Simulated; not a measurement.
System: Al₃GaN₄, space group Pm (No. 6).

Input of the run:
```
crystal:
  lattice:
    - [5.0435406786, 0.0, 2.22771e-05]
    - [0.0, 3.1303116401, 0.0]
    - [-0.003335944, 0.0, 5.4180897072]
  atoms:
    - { symbol: Al, position: [0.5002746593, 0.5, 0.1673499079] }
    - { symbol: Al, position: [0.0009213867, 0.5, 0.8348141576] }
    - { symbol: Al, position: [0.00109482, 0.0, 0.3316728959] }
    - { symbol: Ga, position: [0.4993998045, 0.0, 0.666203387] }
    - { symbol: "N", position: [0.1111632831, 0.0, 0.666321392] }
    - { symbol: "N", position: [0.1224511817, 0.5, 0.1671533993] }
    - { symbol: "N", position: [0.6251031585, 0.5, 0.8401896239] }
    - { symbol: "N", position: [0.6231907064, 0.0, 0.3262962363] }
basis:
  ecutwfc: 420
kpoints:
  mp_grid: { grid: [6, 8, 4] }
hamiltonian:
  xc: pbesol
scf:
  occupations: { method: fixed }
output:
  eigenvalues: true
phonons:
  method: dfpt
  dielectric: true
  rigid_motions: translations
  eigenvectors: true
```

Launched with:
```bash
dft run input.yaml --threads 4 --pin off --max-ram 12288MiB --backend cpu --events-out ev --progress --plain --runs-dir out
```

Calculation: infrared-active and silent optical phonons at the zone centre of an insulator with atoms at rest in the given cell, intensity summed over the level, zero macroscopic field, imaginary frequencies are negative; PAW. Level: PBEsol, no spin polarisation.

- wave cutoff: 420 eV
- k mesh: 6×8×4
- occupations: fixed
- pressure: 0 GPa

Predict the infrared spectrum of the zone-centre phonons.

The strongest infrared line is at 590.5 cm⁻¹, followed by 646.0 (74 % of it), 639.4 (45 % of it) and 666.7 (43 % of it).

```json
{"frequency (cm⁻¹)": "171.1", "infrared ((D/Å)²/amu)": "0.027"}
{"frequency (cm⁻¹)": "196.9", "infrared ((D/Å)²/amu)": "0.023"}
{"frequency (cm⁻¹)": "221.2", "infrared ((D/Å)²/amu)": "0"}
{"frequency (cm⁻¹)": "244.0", "infrared ((D/Å)²/amu)": "0.253"}
{"frequency (cm⁻¹)": "306.8", "infrared ((D/Å)²/amu)": "0.096"}
{"frequency (cm⁻¹)": "350.1", "infrared ((D/Å)²/amu)": "0.421"}
{"frequency (cm⁻¹)": "414.6", "infrared ((D/Å)²/amu)": "1.03"}
{"frequency (cm⁻¹)": "487.1", "infrared ((D/Å)²/amu)": "1.35"}
{"frequency (cm⁻¹)": "510.9", "infrared ((D/Å)²/amu)": "1.09"}
{"frequency (cm⁻¹)": "577.3", "infrared ((D/Å)²/amu)": "13.7"}
{"frequency (cm⁻¹)": "590.5", "infrared ((D/Å)²/amu)": "51"}
{"frequency (cm⁻¹)": "599.6", "infrared ((D/Å)²/amu)": "14.8"}
{"frequency (cm⁻¹)": "629.9", "infrared ((D/Å)²/amu)": "11.2"}
{"frequency (cm⁻¹)": "639.4", "infrared ((D/Å)²/amu)": "22.7"}
{"frequency (cm⁻¹)": "646.0", "infrared ((D/Å)²/amu)": "37.6"}
{"frequency (cm⁻¹)": "651.7", "infrared ((D/Å)²/amu)": "2.7"}
{"frequency (cm⁻¹)": "666.6", "infrared ((D/Å)²/amu)": "8.94"}
{"frequency (cm⁻¹)": "666.7", "infrared ((D/Å)²/amu)": "21.8"}
{"frequency (cm⁻¹)": "703.0", "infrared ((D/Å)²/amu)": "0.179"}
{"frequency (cm⁻¹)": "708.8", "infrared ((D/Å)²/amu)": "0.672"}
{"frequency (cm⁻¹)": "724.7", "infrared ((D/Å)²/amu)": "2.08"}
```

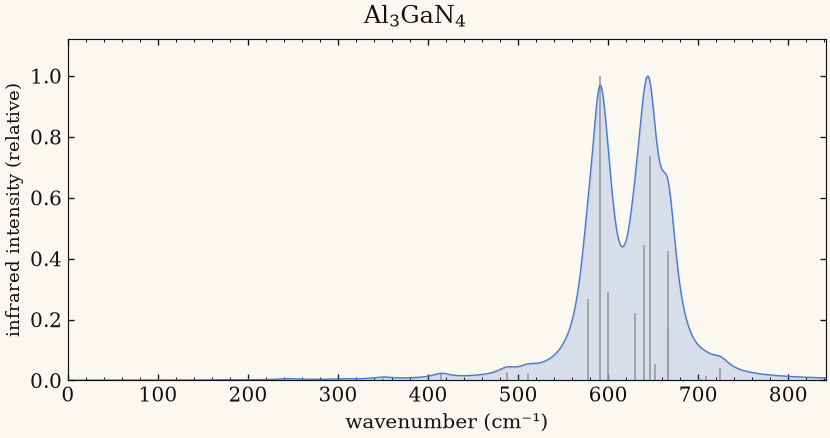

Lines are broadened by Lorentzians of 24 cm⁻¹ full width; the spectrum is scaled to its strongest line. These are zero-field (TO) frequencies; inactive modes don't show.

Keep in mind: response not fully shown to be converged on the k mesh.

Cost: the PBEsol phonon run behind this took 2.7 min of wall time on 4 threads of AMD EPYC 7R43 (Zen 3), with a peak memory of 1.4 GiB. The host was shared, so the time is rough. The program was a development build.
